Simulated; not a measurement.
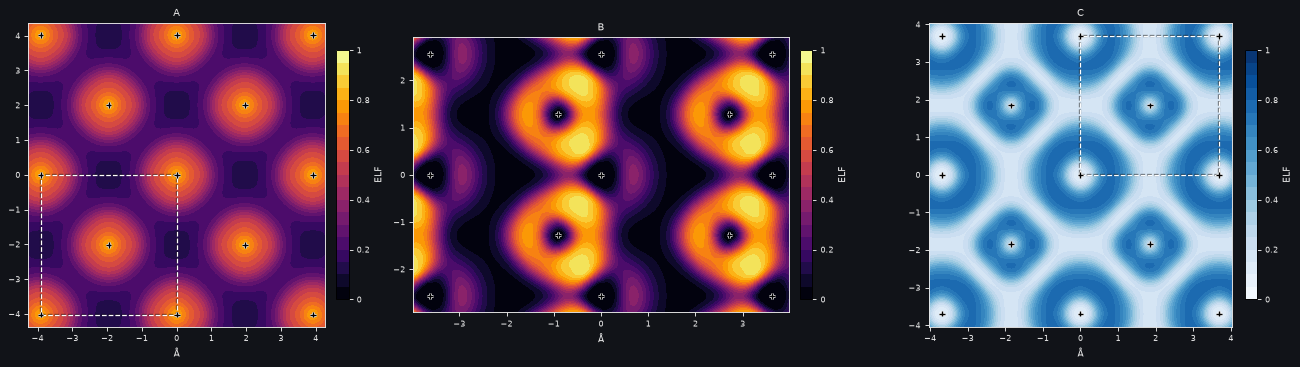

The ELF of 3 systems, each on a plane through atoms (crosses mark nuclei in the plane).

These are results of DFT PBE, scalar-relativistic, plane waves, PAW, not measurements.

System 1: BN, the (011) plane of the conventional cell. Space group F-43m; a cell that goes back to a database of computed crystals (as listed there, or changed since), not necessarily the ambient phase.

System 2: MoSe, the (001) plane of the cell of the magnetic structure. Space group Fm-3m; started from the rock salt prototype, which need not be the ambient phase; computed pressure about 7 GPa in this cell; spin-polarised.

```xyz
4
Lattice="0.0000 -2.6102 -2.6102 0.0000 2.6102 -2.6102 5.2203 0.0000 0.0000" Properties=species:S:1:pos:R:3 pbc="T T T"
Mo    0.0000    0.0000    0.0000
Se    2.6102    0.0000    0.0000
Mo    2.6102    0.0000   -2.6102
Se    0.0000    0.0000   -2.6102
```

System 3: Au, the (110) plane of the conventional cell. Space group I4/mmm; a structure from a database of computed crystals, not necessarily the ambient phase; changed on purpose from its base cell (volume × 0.88, shape and atoms relaxed); computed pressure about 26 GPa in this cell.

```
Au
1.0
     2.81909   -0.01758    0.36208
    -0.03058    2.81727    0.37516
    -0.49743   -0.51777    3.84772
Au
2
Direct
  0.50000 0.50000 0.50000
  0.00000 0.00000 0.00000
```

**Match each panel to its system.**

Panel A is system 3, Au: the plane holds Au. Au–Au (2.81 Å): the ELF is about 0.20 at the midpoint: no shared electron pair shows on this line. Panel B is system 1, BN: the plane holds B and N. B–N (1.57 Å): the ELF peaks at about 0.95 between the atoms; a shared but strongly polarised pair. Panel C is system 2, MoSe: the plane holds Se and Mo. Mo–Se (2.61 Å): the ELF is about 0.35 at the midpoint.

Wall times: PBE cell relaxation (2 atoms), 2.6 s on one thread of Intel Xeon Platinum 8488C (Sapphire Rapids); PBE fixed-volume relaxation (2 atoms), 17 s on one thread of Intel Xeon 6975P-C (Granite Rapids); PBE single point (4 atoms), 24 s on one thread of Intel Xeon 6975P-C (Granite Rapids). Launch command: `dft run input.yaml --threads 1 --pin off --max-ram 2560MiB --backend cpu --events-out ev --progress --plain --runs-dir out`. The times give a sense of scale, and aren't a controlled comparison. The hosts were shared, and the program was a development build.
